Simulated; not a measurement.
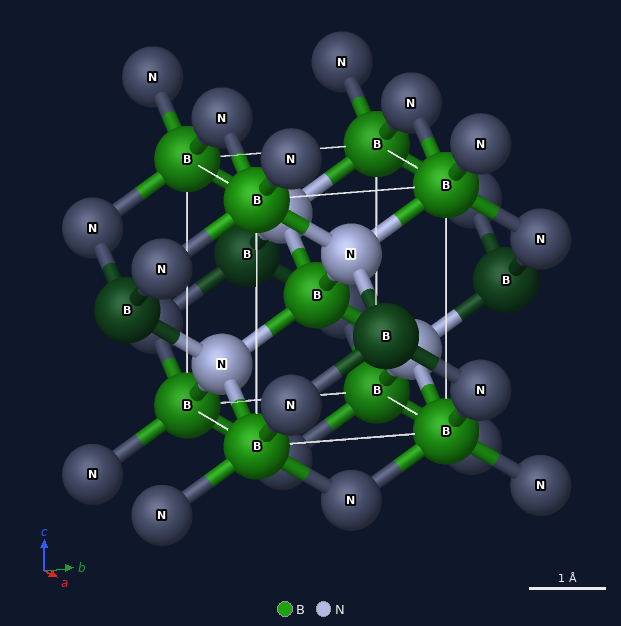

Ball-and-stick model, viewed slightly off an axis. The conventional unit cell is outlined; an atom on or near a face, edge or corner is repeated at each equivalent position. Neighbours across the faces are drawn wherever a bond reaches them, in fainter colours.

BN, space group I-4m2 (No. 119), a = 2.67 Å, b = 2.67 Å, c = 3.33 Å, α = 90.00°, β = 90.00°, γ = 90.00°.

All computed values are from DFT PBE, scalar-relativistic, plane waves, PAW. Settings: a basis cut at 420 eV, k-points about 0.25 Å⁻¹ apart, Gaussian smearing of 0.05 eV, no spin polarisation.

Does it come out as a metal, or with a gap?

Answer. A semiconductor at this level, with a gap of 2.57 eV on the k-mesh (the true edges may lie between mesh points, so the gap can be somewhat smaller).

Give the pressure and its sign.

Answer. The computed pressure is 1.5 GPa (compressed: it would expand). The stress isn't hydrostatic: its largest component is 43.3 GPa in size.

The initial geometry was a structure listed in the Materials Project. The cell was then strained or its atoms displaced on purpose. A calculation with the program used it as input.

Cost: the PBE single point behind this (2 atoms in its input) took 1.5 s (wall time) on 2 threads of Arm Neoverse V1, with a peak memory of 0.27 GiB. Launch command: `dft run input.yaml --threads 2 --pin off --max-ram 5120MiB --backend cpu --events-out ev --progress --plain --runs-dir out`. The host was shared, and the program was a development build.
